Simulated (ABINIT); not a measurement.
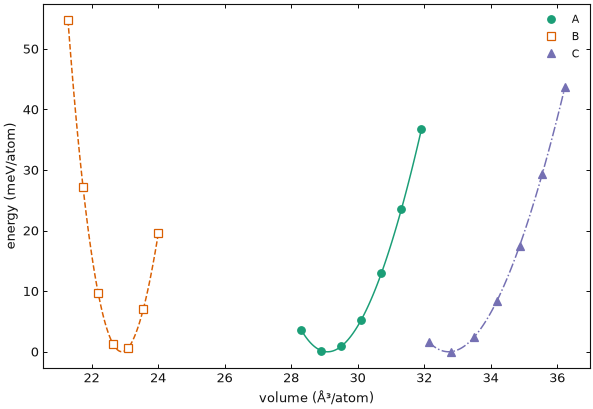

The figure shows the energy against volume, with one curve for each compound, for TePt, TlBiSe₂ and TlBiTe₂ (all in space group R-3m (No. 166)). The labels are replaced by letters.

Method: plane-wave DFT, no spin polarisation; energies at scaled volumes of the given cell, shape and fractions fixed, counted from the fit's minimum, third-order Birch-Murnaghan fit (ABINIT 10.8.3). Level: PBEsol.

occupations Fermi–Dirac; smearing width 0.05 eV; potentials JTH PAW PBE v2.0.

Q: Which letter stands for which compound?

A: A: TlBiSe2; B: TePt; C: TlBiTe2.

Note: pressures at fixed basis lie under the slope of the energies; spin-orbit coupling left out, heavy elements; the atomic fractions, and in a volume scan the shape, are frozen while scaling, which makes layered, chain and framework solids too stiff.

Time and hardware: 3 timed runs behind this (PBEsol equation of state; inputs of 4 atoms) needed 9.6 to 31 min of wall time each, on 1 to 4 threads or MPI ranks of various AMD EPYC and Arm Neoverse processors. The hosts were shared with other jobs, which can slow a run.
